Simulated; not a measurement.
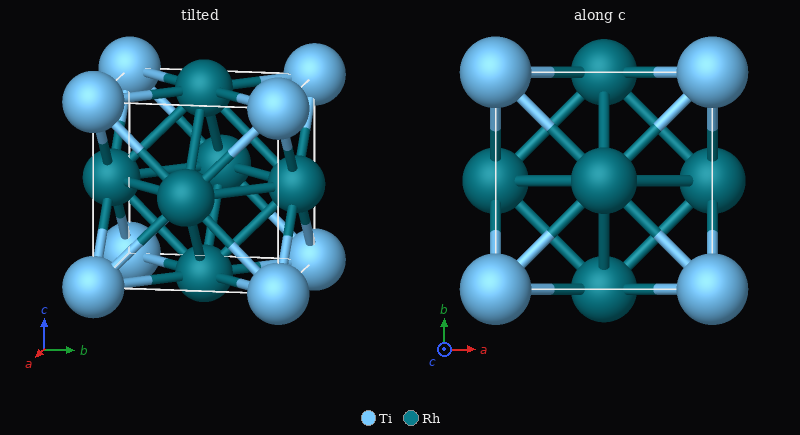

Shown here is a ball-and-stick view of the crystal, taken slightly off an axis and along the c axis. The frame is the conventional unit cell; atoms at its boundary are shown with their periodic copies.

TiRh₃, Cu₃Au (L1₂) type, space group Pm-3m (No. 221), a = 3.848 Å, b = 3.848 Å, c = 3.848 Å, α = 90.00°, β = 90.00°, γ = 90.00°. The initial geometry was a structure as deposited in the Crystallography Open Database. Earlier steps of the study may have refined or changed the cell and positions. The program was used for an electronic-structure calculation on it.

This one geometry was computed with an electronic-structure code (DFT, plane waves, PAW) at four levels of theory: PBE, LDA, PBE with spin-orbit coupling and r2SCAN.

Q: Which level gives the highest pressure at this volume, and what does that say about its equilibrium volume?

A: Highest: PBE (0.0 GPa) and PBE with spin-orbit coupling (0.1 GPa), which points to the largest equilibrium volume. Lowest, with the smallest volume: LDA (-14.8 GPa). Levels within 0.5 GPa of each other can't be told apart.

Q: How does the band gap change with the level of theory?

A: All levels give a metal.

Q: Collect the results in a table.

A:
| level | cutoff (eV) | k-mesh of the run's cell | gap (eV) | pressure (GPa) |
| --- | --- | --- | --- | --- |
| PBE | 420 | 12×12×12 | metal | 0.0 |
| LDA | 420 | 12×12×12 | metal | -14.8 |
| PBE with spin-orbit coupling | 420 | 12×12×12 | metal | 0.1 |
| r2SCAN | 500 | 12×12×12 | metal | -5.2 |

Gaps are taken on the k-mesh or band path of each run.

Wall-clock times with 4 atoms in the input: LDA single point, 26 s; PBE single point, 34 s; r2SCAN single point, 37 s; PBE single point with spin-orbit coupling, 72 s. They ran on one thread of Intel Xeon Platinum 8559C (Emerald Rapids), where recorded. This isn't a like-for-like benchmark. Some hosts were shared with other jobs. The program was a development build.
